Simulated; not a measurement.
Read the following structure.

```
Ga
1.0
     2.82756    0.00000    0.00000
     0.00000    8.14556    0.00000
    -0.22681    0.00000    3.33133
Ga
4
Direct
  0.50000 0.63425 0.25000
  0.00000 0.86575 0.75000
  0.00000 0.13425 0.25000
  0.50000 0.36575 0.75000
```

Q: Before looking at a picture, describe the arrangement of atoms.

A: The element is gallium. The structure has C2/c (No. 15) symmetry and a base-centred monoclinic lattice. The cell holds four atoms.

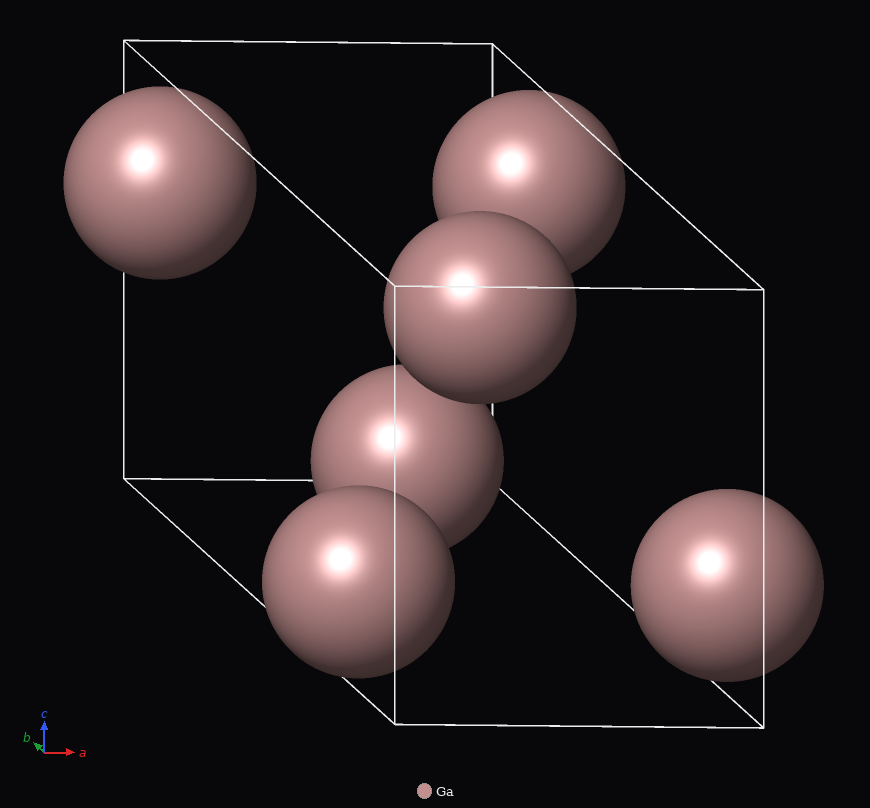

Spheres-only drawing of the structure, looking slightly off an axis. The conventional unit cell is outlined; an atom on or near a face, edge or corner is repeated at each equivalent position.

It derives from a structure based on an entry of the Crystallography Open Database. This is the structure after a relaxation with DFT PBE, scalar-relativistic, plane waves, PAW.

Time and hardware: the PBE cell relaxation behind this (2 atoms in its input) took 64 s of wall time on 2 threads of Arm Neoverse V2, with a peak memory of 0.58 GiB. The host was shared, and the program was a development build.
